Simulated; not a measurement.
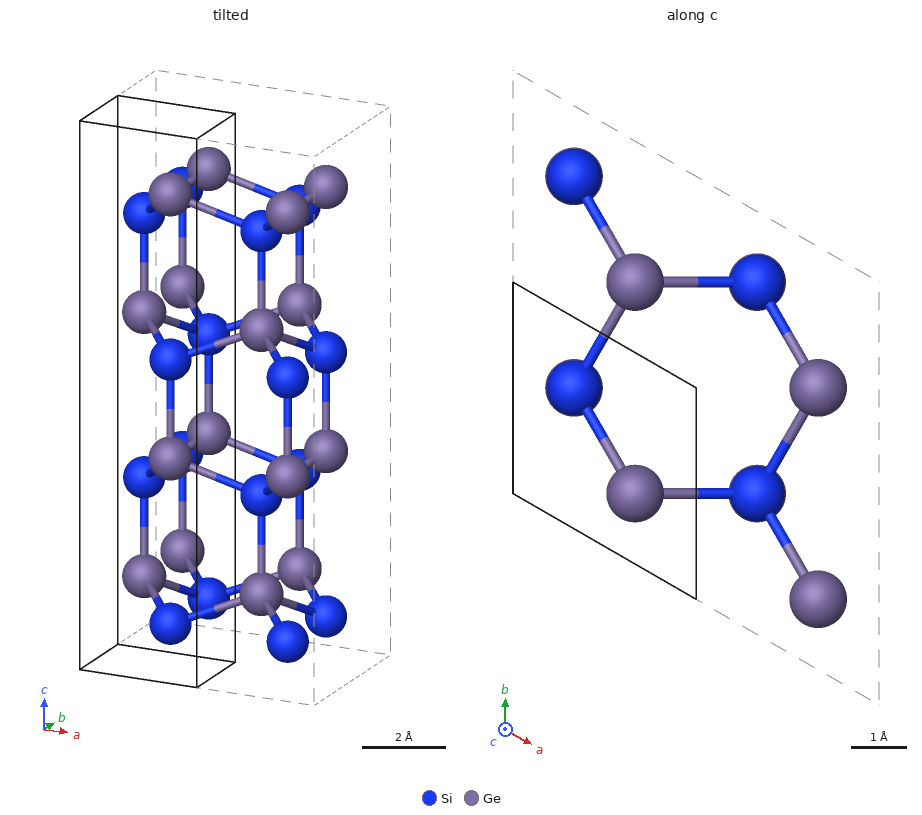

Drawn in the ball-and-stick manner and seen slightly off an axis and along the c axis. The picture spans 2×2×1 cells, one conventional unit cell being drawn with solid lines.

SiGe, space group P3m1 (No. 156), a = 3.90 Å, b = 3.90 Å, c = 13.40 Å, α = 90.00°, β = 90.00°, γ = 120.00°.

All computed values are from the program, DFT r2SCAN, scalar-relativistic, plane waves, PAW. Settings: a basis cut at 500 eV, k-points about 0.23 Å⁻¹ apart, Gaussian smearing of 0.05 eV, no spin polarisation.

**Does it come out as a metal, or with a gap?**

A semiconductor at this level, with a gap of 0.54 eV on the k-mesh (the true edges may lie between mesh points, so the gap can be somewhat smaller).

**What is the computed pressure?**

The computed pressure is -1.4 GPa (stretched: it would shrink). The stress isn't hydrostatic: its largest component is 4.6 GPa in size.

The initial geometry was a structure listed in the Materials Project. The crystal was then opened or pressed together across a cut. It was run through an electronic-structure code as a DFT input.

At this level of theory the cell isn't at rest (forces up to 1.4 eV/Å), so its distances can differ from those at equilibrium, the more so the softer the solid.

Timing: the r2SCAN single point behind this (8 atoms in its input) took 30 s on 2 threads of Intel Xeon at 2.5 GHz (Skylake/Cascade Lake), with a peak memory of 0.79 GiB. Launch command: `dft run input.yaml --threads 2 --pin off --max-ram 5120MiB --backend cpu --events-out ev --progress --plain --runs-dir out`. The host was shared with other jobs. The program was a development build.
